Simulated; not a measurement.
**Run report: MnAlPd2, single-point calculation**

The run: single-point calculation of MnAlPd2 (4 atoms in the cell). Method and program: DFT PBE, scalar-relativistic, plane waves, PAW, spin-polarised.

The structure derives from a Materials Project entry. It belongs to a series of runs on one base structure; here: input drawn at random. Figures and captions count atoms from 1; the log counts them from 0 in places.

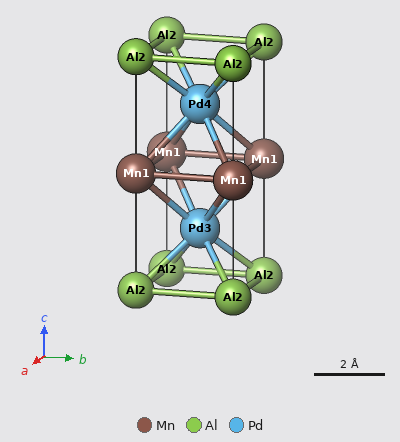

Figure 1. The structure (ball-and-stick view of the cell of the calculation, seen slightly off an axis; atoms are numbered from 1 in the order of the input).

Key numbers

- outcome: converged
- space group (tolerance 0.01 Å): P4/mmm (123)
- electrons treated: 54
- free energy: −18384.4613 eV
- Fermi energy: 16.144 eV
- gap on the k-point mesh: none (metallic)
- net moment of the cell: 4.20 μB
- integrated absolute moment: 4.37 μB
- pressure: −0.55 GPa
- largest force (length of the vector): 0.034 eV/Å
- hardware: 1 thread of an x86-64 CPU, shared host
- wall time: 14 s
- peak memory: 0.39 GiB

Input
```yaml
crystal:
  lattice:
    - [2.935162, 0.0, 0.0]
    - [0.0, 2.935162, 0.0]
    - [0.0, 0.0, 6.900414]
  atoms:
    - { symbol: Mn, position: [0.0, 0.0, 0.5], spin: 4.4 }
    - { symbol: Al, position: [0.0, 0.0, 0.0] }
    - { symbol: Pd, position: [0.5, 0.5, 0.233911], spin: 0.19 }
    - { symbol: Pd, position: [0.5, 0.5, 0.766089], spin: 0.19 }
basis:
  ecutwfc: 420
kpoints:
  mp_grid: { grid: [6, 6, 2] }
hamiltonian:
  xc: pbe
scf:
  occupations: { method: gaussian, width: 0.68 }
  lower_state_search: "off"
output:
  forces: true
  stress: true
  eigenvalues: true
  populations: true
magnetization:
  spin_polarized: true
```

Run as:
```bash
dft run input.yaml --threads 1 --pin off --max-ram 1331MiB --backend cpu --events-out ev --progress --plain --runs-dir out
```

Output
```
band count auto-derived: 37 (N_el = 54.0; filled up to band 27; 36 by the electrons, moments and atoms)
Engine: dft, x86_64-unknown-linux-gnu
Pseudopotentials: kind: paw
Pseudopotential: Mn, paw, valence charge 15, recommended cutoff 420 eV (normal), Mn.paw
Pseudopotential: Al, paw, valence charge 3, recommended cutoff 420 eV (normal), Al.paw
Pseudopotential: Pd, paw, valence charge 18, recommended cutoff 420 eV (normal), Pd.paw
Functional definition: PBE
  parameter kappa = 0.804
  parameter beta = 0.06672455060314922
  exchange = pbe_x(kappa = kappa, mu = beta*pi^2/3)
  correlation = pbe_c(beta = beta)
Crystal: 4 atoms, lattice volume = 59.448 Å³
Basis set: ecut = 420 eV, 1139 PW (Γ), exchange–correlation on 40×40×96 points (8 copies of the dense FFT grid, shifted against one another)
Bands: 37, of which v1, the nominal top of the filled ones, is band 27 counted from 1 (26 counted from 0)
Symmetry: 16 space group operations
Space group: P4/mmm (ITA 123), of the structure as read, at distance tolerance 3.9e-5 Å
Magnetic group: BNS 123.339 (UNI 999), of the structure as read, at distance tolerance 3.9e-5 Å
k-points: 20 of 72
Non-local potential: Mn, projectors of the file, l = 0: 3, l = 1: 2, l = 2: 3, l = 3: 1
Non-local potential: Al, projectors of the file, l = 0: 2, l = 1: 2, l = 2: 1
Non-local potential: Pd, projectors of the file, l = 0: 2, l = 1: 2, l = 2: 2, l = 3: 1
PAW form: soft (Blöchl's): semilocal exchange-correlation on the pseudo side does not see the compensation charge
PAW one-centre angular grid: Mn, 590 points (default); XC on 64 Gauss nodes
PAW one-centre angular grid: Al, 110 points (default); XC on 64 Gauss nodes
PAW one-centre angular grid: Pd, 590 points (default); XC on 64 Gauss nodes
Initial density: superposition of atomic densities (chi_scale 0.1, normalization cell)
Starting moments: Σ|m| = 4.78 μB on 3 of 4 sites
Initial wavefunctions: pseudopotential atomic-orbital guess
Functional: x = pbe(κ = 0.804, μ = 0.2195149727645171), c = pbe(β = 0.06672455060314922)
SCF iter   1: F=—  HF=-18393.194966 eV  |F-HF|=—  |Δ(HF+E_count)|=         —  Δρ=2.63e-1 (↑1.32e-1 ↓2.63e-1)  dr2=1.26e2  dr2_m=5.73e0  M=2.431 μB ∫|m|=2.507 μB  β_m=0.30  ethr=3.10e-3  ⟨swp⟩=5.5  Hψ=5331  notcnv=0
preconditioner: auto → Kerker (q_TF=auto, 2.685 Å⁻¹)  [metal: Δε(μ)=0.055 eV  Ē_g=8.095 eV  σ=0.680 eV  W_gap=0.05  n_scr=16 (ndim 8)  ℏωp=26.4 eV  f_vac=0.000  D(μ)=4.46/eV (n_scr^D=56)]
spin=Collinear: Kerker preconditioning applied to the charge; magnetization (m = ρ↑ − ρ↓) channel mixes plain (no charge-response kernel on spin).
SCF iter   2: F=—  HF=-18386.959011 eV  |F-HF|=—  |Δ(HF+E_count)|=    6.24e0  Δρ=1.59e-1 (↑1.59e-1 ↓6.58e-2)  dr2=3.13e1  dr2_m=1.44e0  M=3.065 μB ∫|m|=3.133 μB  β_m=0.30  ethr=3.10e-3  ⟨swp⟩=2.9  Hψ=3448  notcnv=0  defer=57
SCF iter   3: F=—  HF=-18384.490241 eV  |F-HF|=—  |Δ(HF+E_count)|=    2.47e0  Δρ=2.75e-2 (↑2.28e-2 ↓2.75e-2)  dr2=1.09e0  dr2_m=1.05e-1  M=3.852 μB ∫|m|=3.938 μB  β_m=0.30  ethr=3.10e-3  ⟨swp⟩=2.0  Hψ=3011  notcnv=0  defer=46
SCF iter   4: F=—  HF=-18384.363248 eV  |F-HF|=—  |Δ(HF+E_count)|=   1.27e-1  Δρ=2.25e-2 (↑2.25e-2 ↓1.66e-2)  dr2=2.90e-1  dr2_m=1.41e-1  M=3.939 μB ∫|m|=4.042 μB  β_m=0.30  ethr=2.02e-3  ⟨swp⟩=2.0  Hψ=2065  notcnv=0  defer=45
SCF iter   5: F=—  HF=-18384.428496 eV  |F-HF|=—  |Δ(HF+E_count)|=   6.52e-2  Δρ=2.52e-2 (↑1.06e-2 ↓2.52e-2)  dr2=4.43e-1  dr2_m=1.36e-1  M=4.044 μB ∫|m|=4.150 μB  β_m=0.30  ethr=5.37e-4  ⟨swp⟩=2.3  Hψ=2177  notcnv=0  defer=45
SCF iter   6: F=—  HF=-18384.415850 eV  |F-HF|=—  |Δ(HF+E_count)|=   1.26e-2  Δρ=1.54e-2 (↑1.09e-2 ↓1.54e-2)  dr2=3.48e-2  dr2_m=9.20e-2  M=4.072 μB ∫|m|=4.194 μB  β_m=0.30  ethr=5.37e-4  ⟨swp⟩=1.0  Hψ=1783  notcnv=0  defer=45
SCF iter   7: F=—  HF=-18384.431080 eV  |F-HF|=—  |Δ(HF+E_count)|=   1.52e-2  Δρ=1.11e-2 (↑1.11e-2 ↓1.01e-2)  dr2=2.17e-3  dr2_m=6.05e-2  M=4.092 μB ∫|m|=4.227 μB  β_m=0.30  ethr=6.44e-5  ⟨swp⟩=1.4  Hψ=1523  notcnv=0  defer=45
SCF iter   8: F=—  HF=-18384.442135 eV  |F-HF|=—  |Δ(HF+E_count)|=   1.11e-2  Δρ=8.64e-3 (↑8.61e-3 ↓8.64e-3)  dr2=6.92e-4  dr2_m=4.05e-2  M=4.116 μB ∫|m|=4.258 μB  β_m=0.30  ethr=4.01e-6  ⟨swp⟩=2.2  Hψ=2345  notcnv=0  defer=45
SCF iter   9: F=—  HF=-18384.449375 eV  |F-HF|=—  |Δ(HF+E_count)|=   7.24e-3  Δρ=7.44e-3 (↑6.56e-3 ↓7.44e-3)  dr2=2.06e-3  dr2_m=2.66e-2  M=4.135 μB ∫|m|=4.284 μB  β_m=0.30  ethr=1.28e-6  ⟨swp⟩=2.0  Hψ=2008  notcnv=0  defer=45
Mixer restart at iter 9: flushing history
spin-set hold released at iteration 9 (site moments contracting): the magnetisation degrees of freedom join the quasi-Newton model from the next iteration; the mixer history was flushed
SCF iter  10: F=—  HF=-18384.453808 eV  |F-HF|=—  |Δ(HF+E_count)|=   4.43e-3  Δρ=5.76e-3 (↑5.76e-3 ↓5.64e-3)  dr2=6.66e-4  dr2_m=1.77e-2  M=4.148 μB ∫|m|=4.303 μB  β_m=0.57  ethr=1.28e-6  ⟨swp⟩=2.0  Hψ=2081  notcnv=0  defer=45
SCF iter  11: F=—  HF=-18384.463372 eV  |F-HF|=—  |Δ(HF+E_count)|=   9.56e-3  Δρ=3.57e-3 (↑1.79e-3 ↓3.57e-3)  dr2=2.48e-2  dr2_m=5.80e-4  M=4.200 μB ∫|m|=4.368 μB  β_m=0.48  ethr=1.23e-6  ⟨swp⟩=2.3  Hψ=2622  notcnv=0  defer=45
SCF iter  12: F=—  HF=-18384.461391 eV  |F-HF|=—  |Δ(HF+E_count)|=   1.98e-3  Δρ=4.57e-4 (↑4.57e-4 ↓2.99e-4)  dr2=1.18e-3  dr2_m=2.91e-5  M=4.203 μB ∫|m|=4.379 μB  β_m=0.65  ethr=1.23e-6  ⟨swp⟩=2.1  Hψ=2594  notcnv=0  defer=46
SCF iter  13: F=—  HF=-18384.461350 eV  |F-HF|=—  |Δ(HF+E_count)|=   4.02e-5  Δρ=1.77e-4 (↑1.50e-4 ↓1.77e-4)  dr2=2.80e-4  dr2_m=1.66e-6  M=4.200 μB ∫|m|=4.375 μB  β_m=0.70  ethr=1.23e-6  ⟨swp⟩=1.1  Hψ=1470  notcnv=0  defer=47
SCF iter  14: F=—  HF=-18384.461328 eV  |F-HF|=—  |Δ(HF+E_count)|=   2.24e-5  Δρ=5.52e-5 (↑3.47e-5 ↓5.52e-5)  dr2=7.36e-6  dr2_m=4.11e-7  M=4.199 μB ∫|m|=4.374 μB  β_m=0.85  ethr=5.19e-7  ⟨swp⟩=1.1  Hψ=1433  notcnv=0  defer=47
SCF iter  15: F=—  HF=-18384.461320 eV  |F-HF|=—  |Δ(HF+E_count)|=   8.35e-6  Δρ=3.96e-5 (↑2.42e-5 ↓3.96e-5)  dr2=3.11e-6  dr2_m=7.20e-8  M=4.199 μB ∫|m|=4.374 μB  β_m=0.83  ethr=1.36e-8  ⟨swp⟩=2.1  Hψ=1901  notcnv=0  defer=47
SCF iter  16: F=—  HF=-18384.461319 eV  |F-HF|=—  |Δ(HF+E_count)|=   1.89e-7  Δρ=1.63e-5 (↑1.63e-5 ↓1.16e-5)  dr2=4.83e-7  dr2_m=5.72e-9  M=4.199 μB ∫|m|=4.374 μB  β_m=0.82  ethr=5.77e-9  ⟨swp⟩=1.0  Hψ=1422  notcnv=0  defer=47
SCF iter  17: F=-18384.461319 eV  HF=-18384.461319 eV  |F-HF|=5.88e-9  |Δ(HF+E_count)|=   4.68e-8  Δρ=2.81e-6 (↑1.16e-6 ↓2.81e-6)  dr2=9.79e-9  dr2_m=7.33e-10  M=4.198 μB ∫|m|=4.374 μB  ethr=1.85e-10  ⟨swp⟩=8.1  Hψ=5801  notcnv=0
SCF 1 converged in 17 iterations: F = -18384.461319 eV  dr2 = 9.79e-9
  greatest PAW one-centre occupation: 1.002 electrons in one spin orbital (limit 2), on the Mn atom at site 0 (counted from 0), in its partial waves of l = 1
```

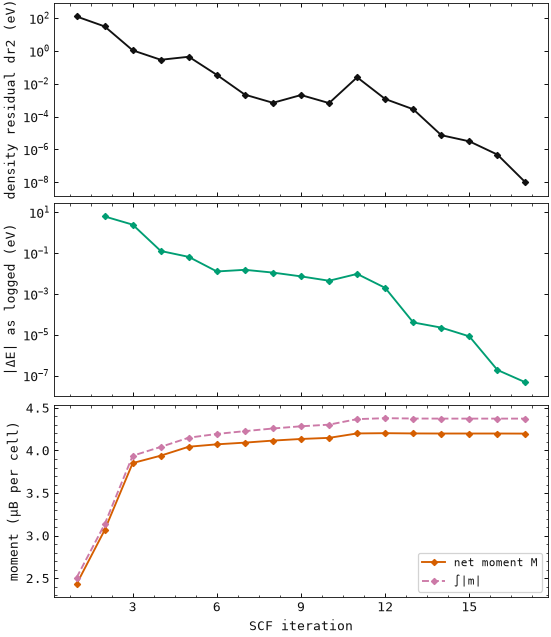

Figure 2. Convergence of the self-consistent field: density residual dr2, size of the energy change and magnetic moment against the SCF iteration. The residual falls unevenly and jumps up by a factor of two or more 2 times on the way down. The net moment goes from 2.4 to 4.2 μB per cell.

```
SCF converged after 17 iterations
Magnetization: 4.1985 μB (29.0992 up, 24.9008 down)
Absolute magnetization: 4.3748 μB (∫|ρ↑−ρ↓|, with the PAW one-centre terms)
Spin contamination: 0.1992 ħ² per cell (⟨S²⟩ above its minimum at these occupations)
Per-site moments (μB) at R_I (Å): [(3.8488260185344187, 1.1430746619384105), (-0.003889187156255464, 1.0845574282686292), (0.1292727484444321, 1.0845574282686292), (0.12927274844443176, 1.0845574282686292)]
Free energy (F): -18384.461319 eV
Harris-Foulkes:  -18384.461319 eV  (|F-HF|=5.88e-9)
Internal energy: -18384.015096 eV  (E = F + TS)
E sigma→0 (E₀):  -18384.238208 eV
Entropy (-TS):   -0.446223 eV (-111.556 meV/atom)
Fermi energy:    16.144498 eV
--- Per-component energies (eV) ---
  E_band       = -625.695874
  E_kinetic    = 1353.295929
  E_local      = -6710.894503  (includes V_loc(G=0)·N_el)
  E_nonlocal   = 691.069409
  E_hartree    = 2803.358415
  E_xc         = -490.897766
  E_vxc        = -597.875960  (∫ρ·V_xc dr)
  E_paw        = -9272.140701  (= ΣΔE_a)
  E_vpaw       = -968.006211  (= ΣTr[D̂ρ^β])
  E_aug_tail   = 0.000384  (compensation charges beyond the density's cutoff)
  E_ewald      = -6757.806264
  E_smearing   = -0.446223  (= −TS)
  E_closure    = 0.000000  (closes the sum)
  Σ components = -18384.461319   (vs F -18384.461319, Δ=0.00e0)
--- Forces (eV/Å), atoms counted from 1 ---
  atom   1  Mn     0.00000000     0.00000000     0.00000000
  atom   2  Al     0.00000000     0.00000000     0.00000000
  atom   3  Pd    -0.00000000     0.00000000    -0.03375962
  atom   4  Pd    -0.00000000     0.00000000     0.03375962
  max |Σ_I F_I| component: 6.94e-18 eV/Å
--- Stress (GPa, compression-positive) ---
        0.643526      -0.000000      -0.000000
       -0.000000       0.643526      -0.000000
       -0.000000      -0.000000      -2.929388
  P = ⅓ Tr σ = -0.5474 GPa (-5.474 kbar)
--- Band table (eV; the first three rows and the last of 40) ---
  k-point 0 ↑: bands = ["-68.8766", "-68.8755", "-64.9499", "-34.6341", "-34.6186", "-34.5483", "-34.5483", "-34.5444", "-34.5444", "-33.7108", "-33.6475", "-33.6475", "6.5458", "9.9075", "10.4421", "11.0068", "11.0419", "11.5562", "13.0407", "13.0407", "13.0454", "13.0454", "13.1751", "13.7849", "14.0605", "14.2462", "14.2665", "14.8086", "14.8086", "14.8268", "19.3710", "23.3215", "23.3215", "24.0492", "25.2859", "28.2124", "28.2124"]
  k-point 1 ↑: bands = ["-68.8764", "-68.8757", "-64.9499", "-34.6382", "-34.6142", "-34.5469", "-34.5469", "-34.5458", "-34.5458", "-33.7110", "-33.6475", "-33.6475", "6.8137", "8.7432", "10.8433", "11.1857", "11.3618", "11.3639", "12.7752", "12.7752", "13.2312", "13.4466", "13.4466", "13.8160", "14.0174", "14.3012", "14.6278", "14.6278", "14.8391", "16.1461", "16.5745", "23.9436", "23.9436", "24.0383", "26.2230", "26.2230", "27.3473"]
  k-point 2 ↑: bands = ["-68.8747", "-68.8736", "-64.9486", "-34.6332", "-34.6144", "-34.5751", "-34.5735", "-34.5455", "-34.5421", "-33.7091", "-33.6632", "-33.6468", "7.0285", "10.3681", "10.5211", "11.1753", "11.3066", "11.8038", "12.8337", "12.8429", "12.9506", "13.0879", "13.5188", "13.6463", "13.7081", "13.9309", "14.4411", "14.6822", "14.7833", "14.9268", "20.3428", "20.5145", "24.0349", "24.5906", "25.2133", "25.2984", "26.6497"]
  k-point 19 ↓: bands = ["-68.7408", "-68.7400", "-60.7946", "-34.5230", "-34.5230", "-34.5223", "-34.5223", "-34.4892", "-34.4740", "-29.6575", "-29.6575", "-29.6214", "10.3485", "10.6491", "11.0250", "11.0250", "12.1880", "12.1880", "12.7372", "12.8351", "14.9871", "14.9978", "15.0792", "15.0792", "16.2815", "18.2151", "18.2151", "18.3057", "18.9774", "18.9995", "19.1713", "19.1713", "19.2109", "23.3137", "24.0558", "24.8369", "25.3933"]
--- Löwdin populations: 4 sites ---
  site symbol       q [e]    m [muB]
     0     Mn     14.7201     4.0590
     1     Al      3.7856    -0.0277
     2     Pd     17.3848     0.1202
     3     Pd     17.3848     0.1202
  spilling = 0.013423 (of n_electrons = 54.000000)
```

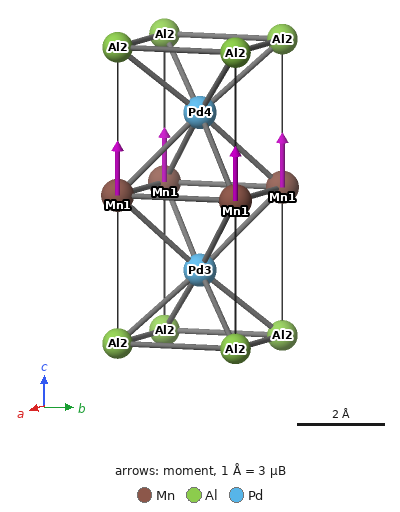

Figure 3. Magnetic moments of the sites as pink arrows (ball-and-stick view of the cell of the calculation, seen slightly off an axis; atoms are numbered from 1 in the order of the input); small moments hardly show. The run is collinear, so the axis drawn is arbitrary. Site moments: Mn1 (3.85 μB); Pd3, Pd4 (0.13 μB). They are counted near the atoms and needn't add up to the moment of the cell.
